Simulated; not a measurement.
Hf₂Cu: several calculations on one system

## 1. Relaxation

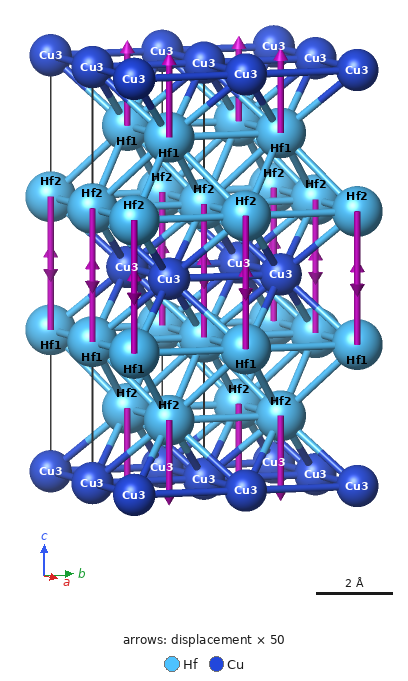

A relaxation of crystalline Hf2Cu (set up in I4/mmm) (coarse preliminary run). The starting structure is drawn; purple arrows show the displacements (the part carried along by the change of the cell is left out), 50 times their true length.

The picture is a ball-and-stick view of the conventional cell (2 times the calculation's cell), repeated 2 × 2 × 1 with one cell outlined, seen slightly off an axis. Lengths and directions refer to the drawn axes.

Theory: DFT r2SCAN, scalar-relativistic, plane waves, PAW.

The input:
```yaml
crystal:
  lattice:
    - [-1.58475, 1.58475, 5.56665]
    - [1.58475, -1.58475, 5.56665]
    - [1.58475, 1.58475, -5.56665]
  atoms:
    - { symbol: Hf, position: [0.34, 0.34, 0.0] }
    - { symbol: Hf, position: [0.66, 0.66, 0.0] }
    - { symbol: Cu, position: [0.0, 0.0, 0.0] }
basis:
  ecutwfc: 500
kpoints:
  mp_grid: { grid: [8, 8, 8] }
hamiltonian:
  xc: r2scan
scf:
  occupations: { method: gaussian, width: 0.1 }
output:
  forces: true
  stress: true
  eigenvalues: true
relax:
  adjacent_minimum: "off"
  f_tol: 0.05
  max_steps: 80
  cell: { stress_tol: 0.5 }
```

Run as
```bash
dft run input.yaml --threads 1 --pin off --max-ram 2560MiB --backend cpu --events-out ev --progress --plain --runs-dir out
```

Q: Atoms of which element are displaced furthest, and by how much?

A: Hafnium: up to 0.046 Å, against 0.000 Å for copper.

Q: Describe the change and its energy.

A: The largest moves relative to the cell, 0.046 Å, are those of Hf1 and Hf2. Hf2 goes along −c. Cu stays in place. Cell: a = b 3.170 → 3.157 Å (−0.4 %), c 11.133 → 11.162 Å (+0.3 %). Volume −0.5 %. Near-neighbour distances that change, for instance: Hf1–Hf2 3.563 → 3.480 Å, Hf1–Hf2 (another image) 3.006 → 3.065 Å, Hf1–Cu3 2.863 → 2.831 Å, Hf1–Hf1 3.170 → 3.157 Å. The space group stays I4/mmm (No. 139). The energy falls by 11.8 meV per atom in 2 accepted moves (4 points after the start). The largest force component goes from 0.78 to 0.0086 eV/Å. The pressure goes from −0.07 to −0.05 GPa. The line search rejected the trial step at point 1 of the run, counted from 0. The SCF was repeated once at an unchanged geometry on a basis and grid sized afresh for the cell, which shifted the energy by less than 0.05 meV per atom at most. Cost: 31 s on 1 thread of AMD EPYC 9R45 96-Core Processor (Zen 5), with other jobs on the host, peak memory 0.63 GiB.

## 2. A change

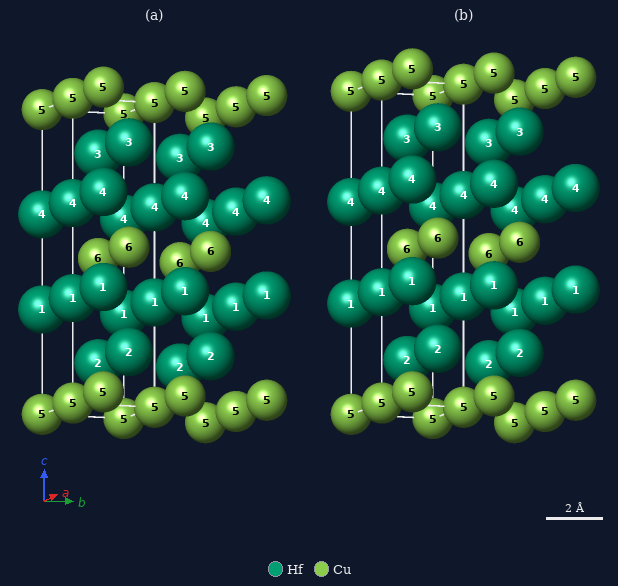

Left: a crystal of Hf$_{2}$Cu (set up in I4/mmm). Right: the same structure after one change, at the same scale. Style: spheres-only. Shown: the cell of the calculation, repeated 2 × 2 × 1 with one cell outlined, from a free direction.

Level of theory: DFT r2SCAN, scalar-relativistic, plane waves, PAW. Set-up: plane-wave cutoff 500 eV; k-point mesh 12 × 12 × 4; occupations gaussian; smearing width 0.1 eV; no spin polarisation.

Which change leads from the left to the right?

Strain along c alone, +6.0 %, is applied. The other axes are held and the atoms relaxed.

What does the change do?

Energy change: +33.8 meV per atom. Pressure: 0.1 GPa before, −6.3 GPa after. The principal stresses (compression positive) are −9.3 GPa along c and −4.8 GPa across it. Cell: a = b unchanged at 3.158 Å, c 11.143 → 11.811 Å (+6.0 %). Volume +6.0 %. The largest moves relative to the cell, 0.016 Å, are those of Hf1, Hf2, Hf3 and Hf4. Hf2 goes along +c. Cu stays in place. Near-neighbour distances before and after: Cu–Hf 2.830 → 2.905 Å, Hf–Hf 3.062 → 3.127 Å. The space group stays I4/mmm (No. 139).

## 3. Series

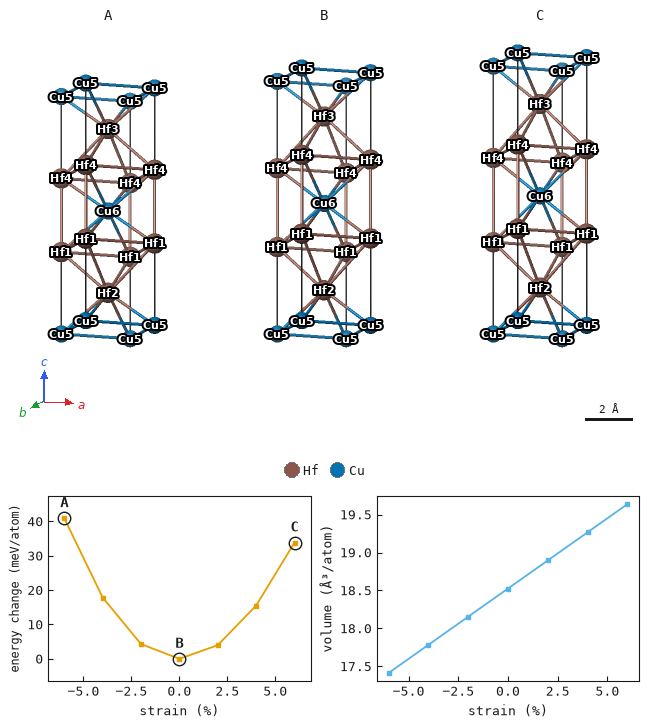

Members of a series of calculations on crystalline Hf2Cu (set up in I4/mmm), marked on the first curve. The picture is a ball-and-stick view of the cell of the calculation, seen from a free direction.

The calculation used DFT r2SCAN, scalar-relativistic, plane waves, PAW. Settings: plane-wave cutoff 500 eV; k-point mesh 12 × 12 × 4; occupations gaussian; smearing width 0.1 eV; no spin polarisation.

Q: Describe the series.

A: Strain along c alone, the other axes held, atoms relaxed. A (strain −6.0 %): energy change 40.9 meV/atom, volume 17.41 Å³ per atom. B (strain 0.0 %): energy change 0.0 meV/atom, volume 18.53 Å³ per atom. C (strain 6.0 %): energy change 33.8 meV/atom, volume 19.64 Å³ per atom. The rest compares A with C. The volume changes by +12.8 %, with a = b unchanged at 3.158 Å, c 10.474 → 11.811 Å (+12.8 %). Near-neighbour distances before and after: Hf–Hf 3.251 → 3.717 Å, Cu–Hf 2.762 → 2.905 Å, Hf–Hf 2.989 → 3.127 Å.
